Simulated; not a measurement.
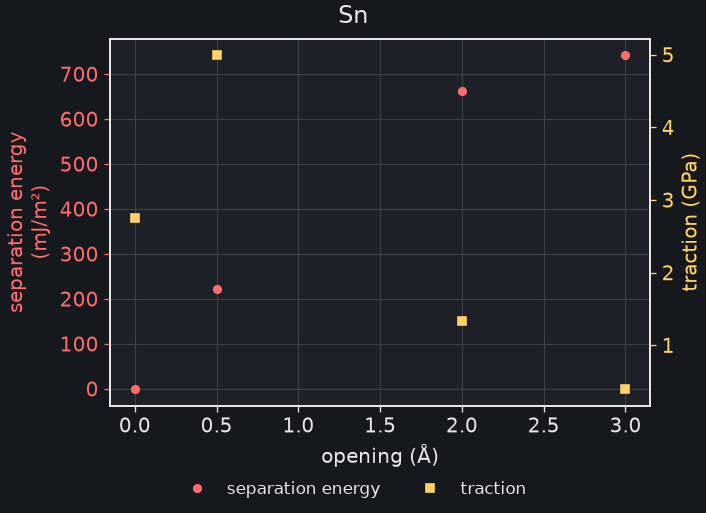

Plotted: separation energy and traction against opening for Sn, space group I4/mmm (No. 139).

The given structure:
```xyz
4
Lattice="-1.5908 1.5908 -2.9156 -3.1815 0.0000 0.0000 0.0000 9.5445 5.8313" Properties=species:S:1:pos:R:3 pbc="T T T"
Sn    0.0000    8.3514    5.1024
Sn   -3.1815    1.9884   -0.7289
Sn   -1.5908    3.5792    2.1867
Sn   -1.5908    6.7607    2.1867
```

Method: rigid opening of a crystal across a plane by lengthening cell vector c along the normal, one cut a cell, unrelaxed, by plane-wave density functional theory with PAW datasets, free energies less that of the undisturbed cell; scalar-relativistic. Level: r2SCAN, no spin polarisation.

- wave cutoff: 500 eV
- k mesh: 14×16×5
- occupations: Gaussian
- smearing width: 0.15 eV
- k shift: (0, 0, 0) (mesh steps)
- start: as given
- height of the cut: 0 (fraction of cell vector c)

The point at opening 1.0 Å is left out of the plot. What does the calculation give there?

| opening (Å) | separation energy (mJ/m²) | traction (GPa) |
| --- | --- | --- |
| 1.0 | 437.9 | 3.43 |

Limits of the calculation: reference crystal is not relaxed.

Cost: 5 of the runs behind this (r2SCAN single point; inputs of 4 atoms) needed 4.6 to 6.3 min of wall time each (median 5.3 min), on 2 threads of Intel Xeon at 2.5 GHz (Skylake/Cascade Lake). The hosts were shared with other jobs. The program was a development build.
